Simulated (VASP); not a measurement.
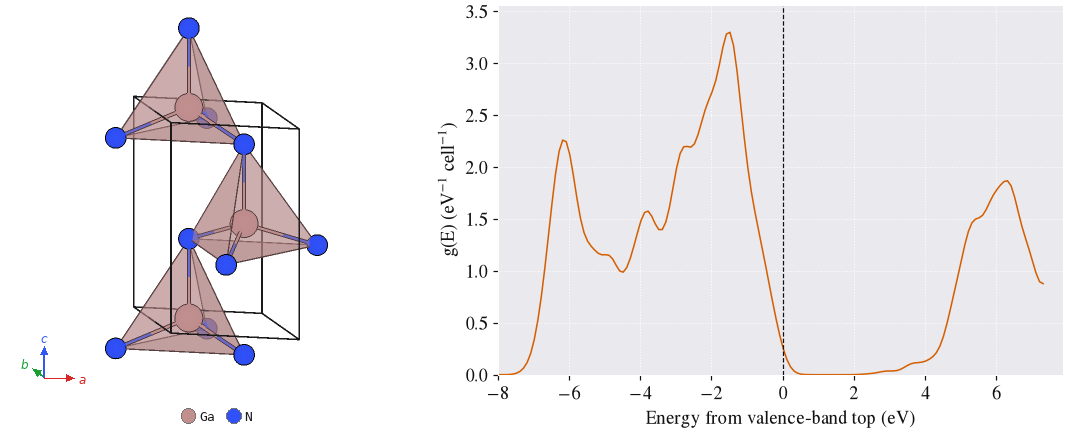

Density of states of wurtzite GaN, space group P6_3mc, 4 atoms in the cell (a = 3.180 Å, c = 5.183 Å (hexagonal axes)), beside the structure. VASP 6.6.1; r2SCAN, VASP PAW PBE potentials, release 64 (Ga_d, N), no spin polarisation, no spin-orbit coupling, 12×12×5 k mesh, 520 eV cutoff, Gaussian smearing of 0.03 eV. Energies are counted from the top of the valence band. The DOS curve is built from the levels of the k mesh with Gaussians 0.55 eV wide, which also blur the band edges; ripples of that width can come from the mesh.

There is a gap; over the k points computed it is 2.35 eV (direct to within 0.02 eV). Within the window shown, the tallest peak of the filled states lies 1.5 eV under the valence-band top, at about 3.3 states per eV and cell.

The PAW data sets were made with another functional. LDA, GGA and most meta-GGA functionals understate gaps. The cell was derived from a database entry in an earlier step, so it needn't be the measured one.

Time and hardware: the r2SCAN band structure behind this (4 atoms in its input) needed 3 min on 2 MPI ranks of Intel Xeon Platinum 8488C (Sapphire Rapids). The command was `mpirun -np 2 vasp_std > vasp.out`. The host was shared, so the time is rough.
